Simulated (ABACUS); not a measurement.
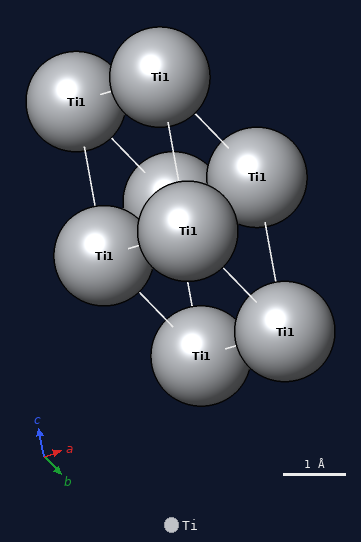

The input geometry (spheres-only view of the cell of the calculation, seen at an oblique angle; atoms are numbered from 1 in the order of the input).

**Geometry relaxation of Ti (part 1 of 2)**

Ti (1 atom in the cell), computed with Kohn-Sham DFT of a periodic cell, AM05, SSSP 1.3 efficiency PBE, no spin polarisation (ABACUS 3.10.1).

The structure derives from an entry of the Crystallography Open Database.

The input:
```
INPUT_PARAMETERS
suffix              Ti
calculation         cell-relax
basis_type          pw
pseudo_dir          ./
symmetry            1
dft_functional      GGA_X_AM05+GGA_C_AM05
ecutwfc             55
pseudo_rcut         10
nspin               1
nbands              10
ks_solver           dav
smearing_method     fd
smearing_sigma      0.00367493
scf_thr             1e-08
scf_nmax            100
mixing_type         broyden
mixing_beta         0.7
cal_force           1
cal_stress          1
ecutrho             440
relax_nmax          60
force_thr_ev        0.02
relax_method        cg
out_stru            1
stress_thr          1
kpar                4
```

File STRU:
```
ATOMIC_SPECIES
Ti 47.8670 ti_pbe_v1.4.uspp.F.UPF

LATTICE_CONSTANT
1.8897261246

LATTICE_VECTORS
-1.6410000000 1.6410000000 1.6410000000
1.6410000000 -1.6410000000 1.6410000000
1.6410000000 1.6410000000 -1.6410000000

ATOMIC_POSITIONS
Cartesian

Ti
0.0
1
0.0000000000 0.0000000000 0.0000000000 1 1 1
```

File KPT:
```
K_POINTS
0
Gamma
9 9 9 0 0 0
```

Run as:
```bash
OMP_NUM_THREADS=1 mpirun -np 4 abacus > log
```

Log:
```
ABACUS v3.10.1

               Atomic-orbital Based Ab-initio Computation at UStc

 ------------------------------------------------------------------------------------

 READING GENERAL INFORMATION
                           global_out_dir = OUT.Ti/
                           global_in_card = INPUT
                               pseudo_dir = ./
                              orbital_dir =
                                    DSIZE = 4
                                    GSIZE = 1

 READING UNITCELL INFORMATION
                                    ntype = 1
                  lattice constant (Bohr) = 1.88973
              lattice constant (Angstrom) = 1

 READING ATOM TYPE 1
                               atom label = Ti
                      L=0, number of zeta = 1
                      L=1, number of zeta = 1
                      L=2, number of zeta = 1
             number of atom for this type = 1

                        TOTAL ATOM NUMBER = 1
CARTESIAN COORDINATES ( UNIT =       1.889726124600 Bohr ).
    atom                   x                   y                   z     mag                  vx                  vy                  vz
tauc_Ti1            0.0000000000        0.0000000000        0.0000000000  0.0000        0.0000000000        0.0000000000        0.0000000000

                          Volume (Bohr^3) = 119.284
                             Volume (A^3) = 17.676

 Lattice vectors: (Cartesian coordinate: in unit of a_0)
               -1.641              +1.641              +1.641
               +1.641              -1.641              +1.641
               +1.641              +1.641              -1.641
 Reciprocal vectors: (Cartesian coordinate: in unit of 2 pi/a_0)
                   +0           +0.304692           +0.304692
            +0.304692                  +0           +0.304692
            +0.304692           +0.304692                  +0
 The esolver type has been set to : ksdft_pw

                PAO radial cut off (Bohr) = 10

 Read in pseudopotential file is ti_pbe_v1.4.uspp.F.UPF
                     pseudopotential type = US
          exchange-correlation functional = PBE
                 nonlocal core correction = 1
                        valence electrons = 12
                                     lmax = 2
                           number of zeta = 4
                     number of projectors = 6
                           L of projector = 0
                           L of projector = 0
                           L of projector = 1
                           L of projector = 1
                           L of projector = 2
                           L of projector = 2
 XC functional updated to : GGA_X_AM05+GGA_C_AM05
          exchange-correlation functional = GGA_X_AM05+GGA_C_AM05
     initial pseudo atomic orbital number = 10

 SETUP THE ELECTRONS NUMBER
            electron number of element Ti = 12
      total electron number of element Ti = 12
            AUTOSET number of electrons:  = 12
                           occupied bands = 6
                                   NBANDS = 10
                                   NLOCAL = 9

%%%%%%%%%%%%%%%%%%%%%%%%%%%%%%%%%%%%%%%%%%%%%%%%%%%%%%%%%%%%%%%%%%%%%%%%%%%%%%%%%%%%%%%%%%%%%%%%%%%%%%%%%%
 Warning: the number of valence electrons in pseudopotential > 4 for Ti: [Ar] 3d2 4s2
 Pseudopotentials with additional electrons can yield (more) accurate outcomes, but may be less efficient.
 If you're confident that your chosen pseudopotential is appropriate, you can safely ignore this warning.
%%%%%%%%%%%%%%%%%%%%%%%%%%%%%%%%%%%%%%%%%%%%%%%%%%%%%%%%%%%%%%%%%%%%%%%%%%%%%%%%%%%%%%%%%%%%%%%%%%%%%%%%%%

 SETUP THE PLANE WAVE BASIS
 energy cutoff for charge/potential (unit:Ry) = 220
            fft grid for charge/potential = [ 25, 25, 25 ]
                        fft grid division = [ 1, 1, 1 ]
        big fft grid for charge/potential = [ 36, 36, 36 ]
                                     nbxx = 46656
                                     nrxx = 15625

 SETUP PLANE WAVES FOR CHARGE/POTENTIAL
                    number of plane waves = 6603
                         number of sticks = 475

 PARALLEL PW FOR CHARGE/POTENTIAL
     PROC   COLUMNS(POT)             PW
        1            475           6603
 --------------- sum -------------------
        1            475           6603
                            number of |g| = 101
                                  max |g| = 19.8672
                                  min |g| = 0

 energy cutoff for dense charge/potential (unit:Ry) = 440
      fft grid for dense charge/potential = [ 36, 36, 36 ]
                                     nrxx = 46656

 SETUP PLANE WAVES FOR dense CHARGE/POTENTIAL
                    number of plane waves = 18605
                         number of sticks = 945

 PARALLEL PW FOR dense CHARGE/POTENTIAL
     PROC   COLUMNS(POT)             PW
        1            945          18605
 --------------- sum -------------------
        1            945          18605
                            number of |g| = 199
                                  max |g| = 39.7344
                                  min |g| = 0

----------- Double Check Mixing Parameters Begin ------------
mixing_type: broyden
mixing_beta: 0.7
mixing_gg0: 1
mixing_gg0_min: 0.1
mixing_ndim: 8
----------- Double Check Mixing Parameters End ------------

 LATTICE VECTORS: (CARTESIAN COORDINATE: IN UNIT OF A0)
               -1.641              +1.641              +1.641
               +1.641              -1.641              +1.641
               +1.641              +1.641              -1.641
                       right hand lattice = 1
                                   NORM_A = 2.8423
                                   NORM_B = 2.8423
                                   NORM_C = 2.8423
                           ALPHA (DEGREE) = 109.471
                           BETA  (DEGREE) = 109.471
                           GAMMA (DEGREE) = 109.471

 The lattice vectors have been changed (STRU_SIMPLE.cif)

(for optimal symmetric configuration:)
                             BRAVAIS TYPE = 2
                     BRAVAIS LATTICE NAME = 02. Cubic I (body-centered)
                                    ibrav = 2
                                    IBRAV = 2
                                  BRAVAIS = BODY CENTERED CUBIC
                       LATTICE CONSTANT A = 3.282
Original cell was already a primitive cell.
                        ROTATION MATRICES = 48
              PURE POINT GROUP OPERATIONS = 48
                   SPACE GROUP OPERATIONS = 48
                              POINT GROUP = O_h
               POINT GROUP IN SPACE GROUP = O_h

 SETUP K-POINTS
                                    nspin = 1
                   Input type of k points = Monkhorst-Pack(Gamma)
                                   nkstot = 729
                       right hand lattice = 1
(for reciprocal lattice: )
                             BRAVAIS TYPE = 3
                     BRAVAIS LATTICE NAME = 03. Cubic F (face-centered)
                                    ibrav = 3
                       right hand lattice = 1
(for k-lattice: )
                             BRAVAIS TYPE = 3
                     BRAVAIS LATTICE NAME = 03. Cubic F (face-centered)
                                    ibrav = 3
                       right hand lattice = 1
                        ROTATION MATRICES = 48
                               nkstot_ibz = 35
K-POINTS REDUCTION ACCORDING TO SYMMETRY
     IBZ    DIRECT_X    DIRECT_Y    DIRECT_Z  WEIGHT  ibz2bz
       1  0.00000000  0.00000000  0.00000000  0.0014       0
       2 -0.11111111  0.11111111  0.00000000  0.0165       1
       3 -0.22222222  0.22222222  0.00000000  0.0165       2
       4 -0.33333333  0.33333333  0.00000000  0.0165       3
       5 -0.44444444  0.44444444  0.00000000  0.0165       4
       6 -0.22222222  0.11111111  0.11111111  0.0329      10
       7 -0.11111111 -0.22222222  0.33333333  0.0658      11
       8 -0.44444444  0.33333333  0.11111111  0.0658      12
       9  0.44444444  0.44444444  0.11111111  0.0329      13
      10 -0.22222222 -0.22222222  0.44444444  0.0329      20
      11  0.44444444  0.33333333  0.22222222  0.0658      21
      12  0.33333333  0.33333333  0.33333333  0.0110      30
      13 -0.11111111 -0.11111111  0.33333333  0.0110      91
      14 -0.11111111 -0.22222222  0.44444444  0.0329      92
      15  0.44444444  0.33333333  0.11111111  0.0329      93
      16 -0.11111111  0.11111111  0.11111111  0.0082      98
      17  0.44444444  0.22222222  0.22222222  0.0329     101
      18  0.33333333  0.33333333  0.22222222  0.0329     102
      19 -0.22222222  0.22222222  0.11111111  0.0329     106
      20 -0.33333333  0.33333333  0.11111111  0.0329     114
      21 -0.33333333  0.22222222  0.22222222  0.0329     115
      22 -0.44444444  0.44444444  0.11111111  0.0329     122
      23 -0.44444444  0.33333333  0.22222222  0.0658     123
      24  0.44444444  0.44444444  0.22222222  0.0329     131
      25  0.44444444  0.33333333  0.33333333  0.0329     132
      26  0.22222222  0.22222222  0.33333333  0.0110     182
      27 -0.22222222  0.22222222  0.22222222  0.0082     187
      28 -0.33333333  0.33333333  0.22222222  0.0329     195
      29 -0.44444444  0.44444444  0.22222222  0.0329     203
      30 -0.44444444  0.33333333  0.33333333  0.0329     204
[... 5 further k points ...]

                               nkstot now = 35
[... K-POINTS DIRECT COORDINATES: 35 rows ...]

           k-point number in this process = 9
       minimum distributed K point number = 8
[... stars of the k points ...]

[... K-POINTS CARTESIAN COORDINATES: 9 rows ...]

[... K-POINTS DIRECT COORDINATES: 9 rows ...]

 SETUP PLANE WAVES FOR WAVE FUNCTIONS
     energy cutoff for wavefunc (unit:Ry) = 55
              fft grid for wave functions = [ 25, 25, 25 ]
                    number of plane waves = 1289
                         number of sticks = 165

 PARALLEL PW FOR WAVE FUNCTIONS
     PROC   COLUMNS(POT)             PW
        1            165           1289
 --------------- sum -------------------
        1            165           1289

 SETUP NONLOCAL PSEUDOPOTENTIALS IN PLANE WAVE BASIS
 Ti non-local projectors:
 projector 1 L=0
 projector 2 L=0
 projector 3 L=1
 projector 4 L=1
 projector 5 L=2
 projector 6 L=2
      TOTAL NUMBER OF NONLOCAL PROJECTORS = 18

 Init Non-Local PseudoPotential table :
 Init Non-Local-Pseudopotential done.

                                     npwx = 835

 Make real space PAO into reciprocal space.
       max mesh points in Pseudopotential = 673
     dq(describe PAO in reciprocal space) = 0.01
                                    max q = 1491

 number of pseudo atomic orbitals for Ti is 4
WARNING: norm of atomic wavefunction # 3 of atomic type Ti is 0.999989, renormalized

 -------------------------------------------
 STEP OF RELAXATION : 1
 -------------------------------------------
                                 init_chg = atomic

 PW ALGORITHM --------------- ION=   1  ELEC=   1--------------------------------

 Density error is 0.768804325201
                          Error Threshold = 0.01
----------------------------------------------------------
     Energy           Rydberg                 eV
----------------------------------------------------------
 E_KohnSham     -118.6924334939      -1614.8934050029
 E_Harris       -126.2346502624      -1717.5105286053
 E_Fermi        1.0771679711         14.6556221096
----------------------------------------------------------

 PW ALGORITHM --------------- ION=   1  ELEC=   2--------------------------------

 Density error is 0.277720465429
                          Error Threshold = 0.00640670271001
----------------------------------------------------------
     Energy           Rydberg                 eV
----------------------------------------------------------
 E_KohnSham     -118.9065882634      -1617.8071301220
 E_Harris       -114.8825229654      -1563.0569129454
 E_Fermi        0.8448848573         11.4952482135
----------------------------------------------------------

 PW ALGORITHM --------------- ION=   1  ELEC=   3--------------------------------

 Density error is 0.00301702549909
                          Error Threshold = 0.00231433721191
----------------------------------------------------------
     Energy           Rydberg                 eV
----------------------------------------------------------
 E_KohnSham     -118.9732859240      -1618.7145983497
 E_Harris       -119.4092160526      -1624.6457320286
 E_Fermi        0.9522676530         12.9562661019
----------------------------------------------------------

 PW ALGORITHM --------------- ION=   1  ELEC=   4--------------------------------

 Density error is 0.000135638902178
                          Error Threshold = 2.5141879159e-05
----------------------------------------------------------
     Energy           Rydberg                 eV
----------------------------------------------------------
 E_KohnSham     -118.9742085918      -1618.7271518885
 E_Harris       -118.8820668799      -1617.4734995842
 E_Fermi        0.9408223834         12.8005452201
----------------------------------------------------------
```
